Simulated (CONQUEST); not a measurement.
# A series of single points on TiO2

System: TiO2 (6 atoms in the cell).
Method: Kohn-Sham DFT of a periodic cell, PBE, PseudoDojo NC PBE, no spin polarisation (CONQUEST 1.3).

The 7 runs differ only in the geometry, by an even scaling of the cell at fixed fractional positions. The structure derives from a Materials Project entry.

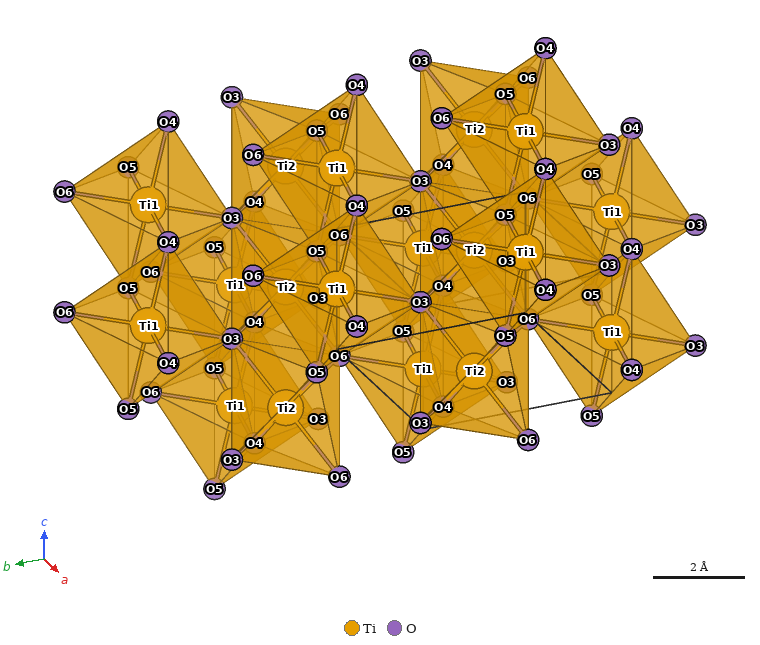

Figure 1. The structure of run 4 (polyhedral view of the cell of the calculation, set on other vectors, repeated 1 × 2 × 2, seen at an oblique angle; polyhedra are completed across the faces of the cell; atoms are numbered from 1 in the order of the input).

## Input of run 4
```
IO.Title TiO2
IO.Coordinates coords.dat
IO.FractionalAtomicCoords T
IO.Iprint 2
IO.Iprint_init 1
General.NumberOfSpecies 2
General.PseudopotentialType hamann
AtomMove.TypeOfRun static
AtomMove.FullStress T
Grid.PointsAlongX 32
Grid.PointsAlongY 48
Grid.PointsAlongZ 48
DM.SolutionMethod diagon
Diag.MPMesh T
Diag.GammaCentred T
Diag.MPMeshX 9
Diag.MPMeshY 6
Diag.MPMeshZ 6
Diag.kT 0.00183747
minE.SCTolerance 1e-6
SC.MaxIters 100
IO.AtomChargeOutput T
%block ChemicalSpeciesLabel
1 47.880 Ti
2 16.000 O
%endblock
```

Command:
```bash
Conquest
```

Lattice vectors (Å) and fractional positions of run 4:
```
   2.959214    0.000000    0.000000
   0.000000    4.599837    0.000000
   0.000000    0.000000    4.599837
Ti  0.500000  0.000000  0.000000
Ti  0.000000  0.500000  0.500000
O   0.500000  0.304321  0.695679
O   0.000000  0.804321  0.804321
O   0.000000  0.195679  0.195679
O   0.500000  0.695679  0.304321
```

Run 6 has the same physical settings and fractional positions; its lattice vectors (Å) are:
```
   2.998155    0.000000    0.000000
   0.000000    4.660368    0.000000
   0.000000    0.000000    4.660368
```

## Results, with one run withheld

```csv
run,volume per atom (Å³),"free energy per atom, from the lowest run given (meV)",pressure (GPa),gap on the mesh (eV)
1,9.809,39.00,19.31,1.46
2,10.018,18.15,12.82,1.41
3,10.227,5.42,6.83,1.36
4,10.435,0.00,1.48,1.32
5,10.644,0.87,−3.01,1.28
6,10.853,?,?,?
7,11.062,20.12,−11.16,1.21
```

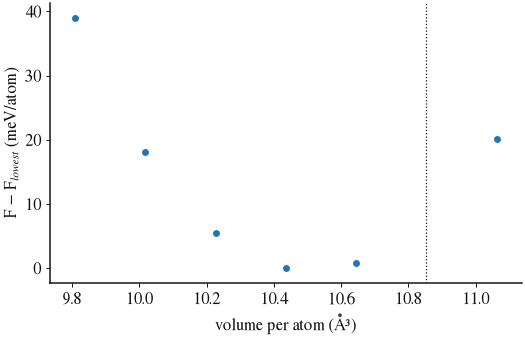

Figure 2. Free energy per atom of the runs given; the dotted line marks run 6.

Estimate the energy of run 6 from the others.

A cubic polynomial in V^(−2/3) (the Birch–Murnaghan form), fitted to the 6 runs given, misses them by at most 0.08 meV per atom. With x = V^(−2/3) − 0.21053 Å⁻², it reads F = 1.3013 + 1696.3 x + 4.1421e+05 x² + 1.1945e+05 x³ (meV per atom). At run 6 it gives 7.85 meV per atom, and the run itself gives 7.78. The slope of the fit gives a pressure −dF/dV of −7.42 GPa there, and the run prints −7.36 GPa. The two needn't agree exactly: the fit is approximate, and the printed stress carries an error of its own. The fit has its minimum at 10.505 Å³ per atom, where V d²F/dV² gives 244 GPa. Cell shape and fractional positions are held, so this is the stiffness under even scaling; the relaxed bulk modulus wasn't computed. The gap on the mesh goes, without turning, from 1.46 eV in run 1 to 1.21 eV in run 7; run 6 has 1.25 eV. These are gaps of this functional on this mesh, which can miss the band edges; they aren't the measured gap.

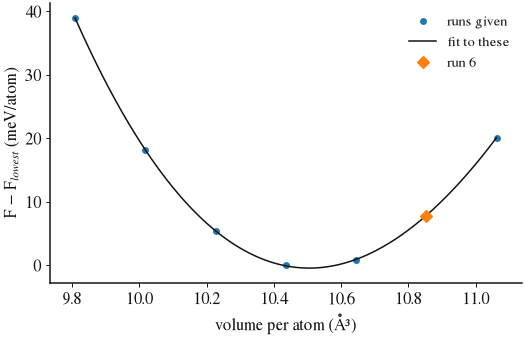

Figure 3. The fit and the withheld run.

## Some lines of the output (run 6)
```
[...]
      Using Fermi-Dirac smearing
          DFT Total Energy                 :      -184.147537009215711 Ha
          Free Energy (E-TS)               :      -185.588669174913321 Ha
          DFT Total Energy                 :      -178.881896281343330 Ha
          DFT Total Energy                 :      -184.684744309406511 Ha
          DFT Total Energy                 :      -184.952321942484588 Ha
          DFT Total Energy                 :      -185.005607960694135 Ha
          DFT Total Energy                 :      -185.007646158864475 Ha
          DFT Total Energy                 :      -185.008205577084823 Ha
          DFT Total Energy                 :      -185.008219751029714 Ha
          DFT Total Energy                 :      -185.008225353571589 Ha
          DFT Total Energy                 :      -185.008225369701165 Ha
      |* DFT total energy        =      -185.008225369701165 Ha
    force: Average pressure:     -7.36277167 GPa
```

Notes: Points of doubt noted for this run: small atomic basis. With a small basis of atomic orbitals these values can differ much from converged plane-wave results.

Cost: 7 timed runs behind this (PBE equation of state) took 31 to 34 s of wall time each (median 33 s), on one thread of Intel Xeon 6975P-C (Granite Rapids). The hosts were shared with other jobs, which can slow a run.
